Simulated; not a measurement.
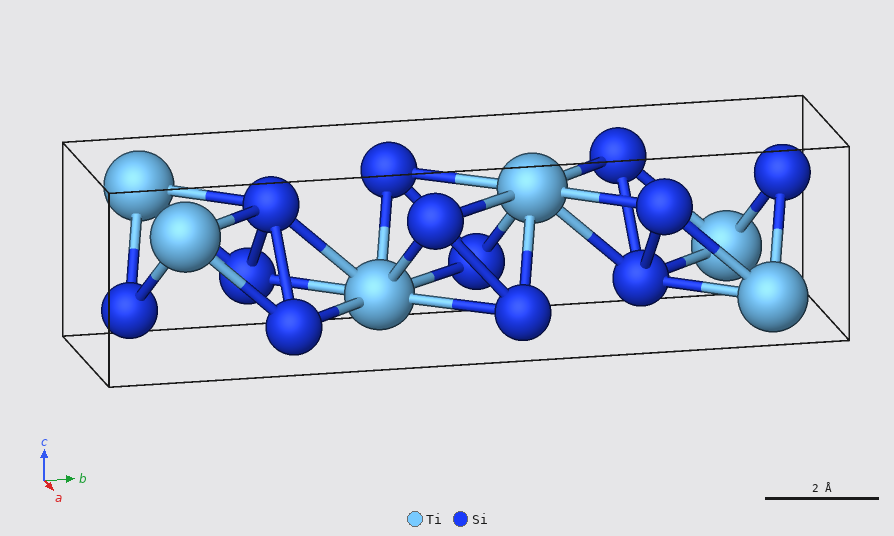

The figure gives a ball-and-stick picture of the atoms, viewed slightly off an axis. Atoms at the boundary of the conventional unit cell (the box) are drawn once for each face, edge or corner they touch. Cell: a = 3.55 Å, b = 13.56 Å, c = 3.58 Å, α = 90.00°, β = 90.00°, γ = 90.00°.

The cell started as a structure listed in the Materials Project. Earlier steps of the study may have refined or changed the cell and positions. The program was used for an electronic-structure calculation on it.

Q: Summary of the structure:

A: Chemical formula TiSi$_{2}$. The symmetry is that of Cmcm (No. 63), on a base-centred orthorhombic lattice. It has 12 atoms to the cell (4 Ti, 8 Si). Coordination numbers (contacts within bonding distance): Ti 10 and Si 8. Some metal-metal contacts may not be counted.

Level of theory and settings: DFT PBE, scalar-relativistic, plane waves, PAW, wavefunction cutoff 420 eV, k-points about 0.18 Å⁻¹ apart, Gaussian smearing of 0.1 eV, no spin polarisation.

Q: What does the calculation say: metal or gapped?

A: No gap: in this calculation bands cross the Fermi level.

Q: Give the Bader charge of each element.

A: Ti +1.16 e; Si -0.72 to -0.44 e.

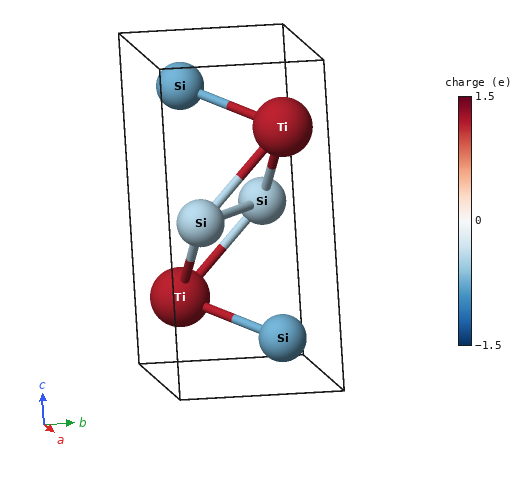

The atoms coloured by those charges. The run's cell of 6 atoms is drawn in a reduced setting, so axes and origin can differ from the first picture.

Q: Do the forces and the stress vanish for this geometry?

A: Yes. All forces vanish to within 0.01 eV/Å. The pressure is 0.0 GPa, close to zero.

The PBE single point behind this (6 atoms in its input) took 2.7 min (wall time) on one thread of Arm Neoverse V1. Launch command: `dft run input.yaml --threads 1 --pin off --max-ram 2560MiB --backend cpu --events-out ev --progress --plain --runs-dir out`. The host was shared, and the program was a development build.
